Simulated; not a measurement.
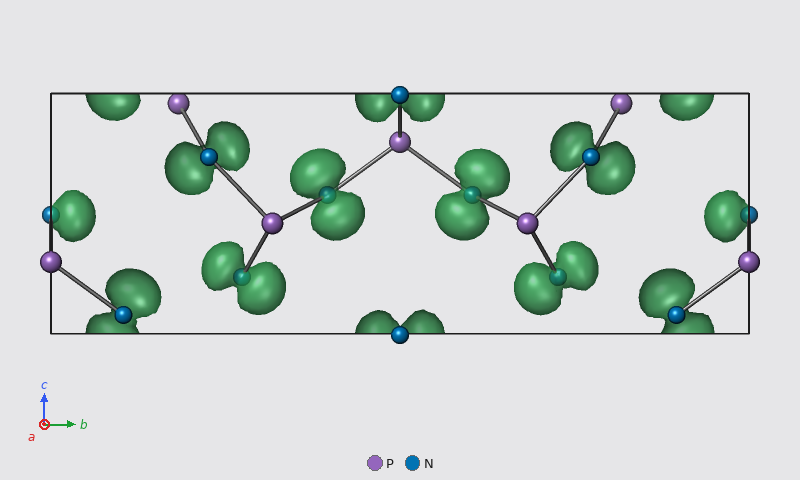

Figure 1: P$_{3}$N$_{5}$. Density of the Kohn–Sham states from −0.6 to 0.0 eV about the valence-band maximum (the top of the valence band), scaled to one electron a cell: green surface at 0.05 1/Å³, in the conventional cell seen along the a axis.

Space group Imm2; not relaxed (largest force 0.4 eV/Å); the calculation finds a residual pressure of about −5 GPa at this fixed cell. The cell comes from a database of computed structures, not from a measurement.

Theory: DFT r2SCAN, scalar-relativistic, plane waves, PAW.

The plotted fields are those of the smooth pseudo-waves, so they aren't physical inside the PAW spheres.

```
CELL_PARAMETERS angstrom
-2.62908 0.00000 0.00000
0.00000 13.05753 0.00000
0.00000 0.00000 -4.49009
ATOMIC_POSITIONS crystal
P 0.00000 0.31718 0.45866
P 0.50000 0.81718 0.95866
P 0.50000 0.18282 0.95866
P 0.00000 0.68282 0.45866
P 0.00000 0.00000 0.29787
P 0.50000 0.50000 0.79787
N 0.00000 0.22638 0.73551
N 0.50000 0.72638 0.23551
N 0.50000 0.27362 0.23551
N 0.00000 0.77362 0.73551
N 0.50000 0.39621 0.57759
N 0.00000 0.89621 0.07759
N 0.50000 0.00000 0.49393
N 0.00000 0.50000 0.99393
N 0.00000 0.10379 0.07759
N 0.50000 0.60379 0.57759
```

What is the character of these states?

Projected on a minimal set of atomic orbitals (Löwdin), they are N 2p (over 95 %).
In space (atomic cells sized by Bader volumes) the density divides as N over 95 % and P little.
It nearly vanishes midway along the shortest N–P contact.
It nearly vanishes midway along the shortest P–P contact.

The run took 73 s on 2 threads of Arm Neoverse N1, on a shared host, peak memory 0.68 GiB.
